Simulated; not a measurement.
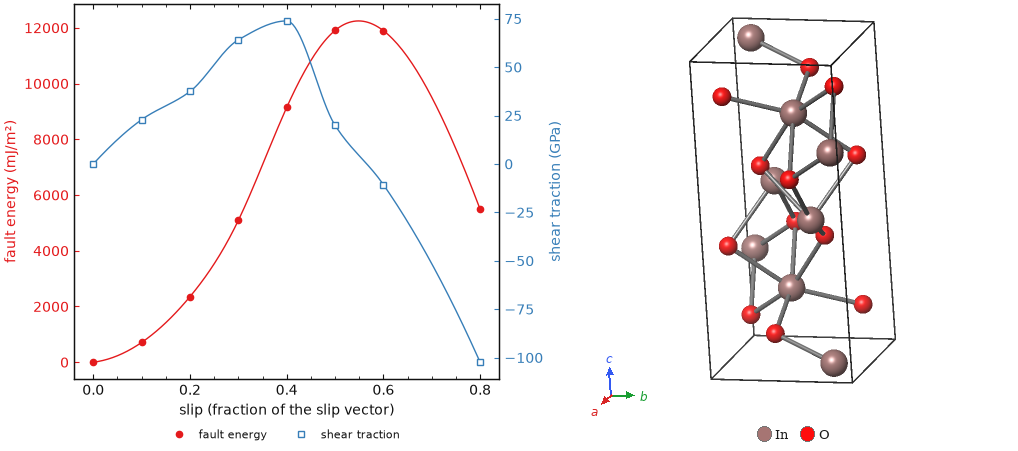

Fault energy and shear traction against slip for In₂O₃, space group R-3c (No. 167). The cell is drawn beside the plot.

The highest fault energy among the points, a lower bound to the barrier to rigid slip along this vector, is 11900 mJ/m² at slip 0.5; no local minimum, hence no metastable fault, shows among the points. The shear traction goes from 0 GPa at slip 0.0 to −102 GPa at 0.8, not monotonically, with a high of 74 GPa at 0.4.

How it was computed, with an electronic-structure code: rigid slide of a crystal across a plane by tilting cell vector c, one fault a cell, unrelaxed, by plane-wave density functional theory with PAW datasets, free energies less that of the undisturbed cell; scalar-relativistic. Level: r2SCAN, no spin polarisation.

- wave cutoff: 500 eV
- k mesh: 6×6×3
- occupations: Gaussian
- smearing width: 0.05 eV
- k shift: (0, 0, 0) (mesh steps)
- start: relaxed
- height of the cut: 0 (fraction of cell vector c)
- slip vector: (1, 0) (multiples of cell vectors a and b)

Structure:
```
CELL_PARAMETERS angstrom
-5.50787 0.00000 0.00000
-2.75394 -4.76996 0.00000
-2.75394 -1.58999 9.70684
ATOMIC_POSITIONS crystal
In 0.32146 0.32146 0.53561
In 0.82146 0.82146 0.03561
In 0.42854 0.42854 0.21439
In 0.92854 0.92854 0.71439
In 0.17854 0.17854 0.96439
In 0.67854 0.67854 0.46439
In 0.07146 0.07146 0.28561
In 0.57146 0.57146 0.78561
O 0.57843 0.87500 0.87500
O 0.07843 0.37500 0.37500
O 0.17157 0.57843 0.87500
O 0.67157 0.07843 0.37500
O 0.87500 0.17157 0.87500
O 0.37500 0.67157 0.37500
O 0.92157 0.62500 0.62500
O 0.42157 0.12500 0.12500
O 0.32843 0.92157 0.62500
O 0.82843 0.42157 0.12500
O 0.62500 0.32843 0.62500
O 0.12500 0.82843 0.12500
```

Note: atoms far too close at some points of the scan; odd k mesh can miss points on the zone edge.

Timing: 8 of the runs behind this (r2SCAN single point; inputs of 20 atoms) needed 2.6 to 4.4 min of wall time each (median 3.4 min), on 2 threads of Arm Neoverse N1. Launch command: `dft run input.yaml --threads 2 --pin off --max-ram 5120MiB --backend cpu --events-out ev --progress --plain --runs-dir out`. The hosts were shared, and the program was a development build.
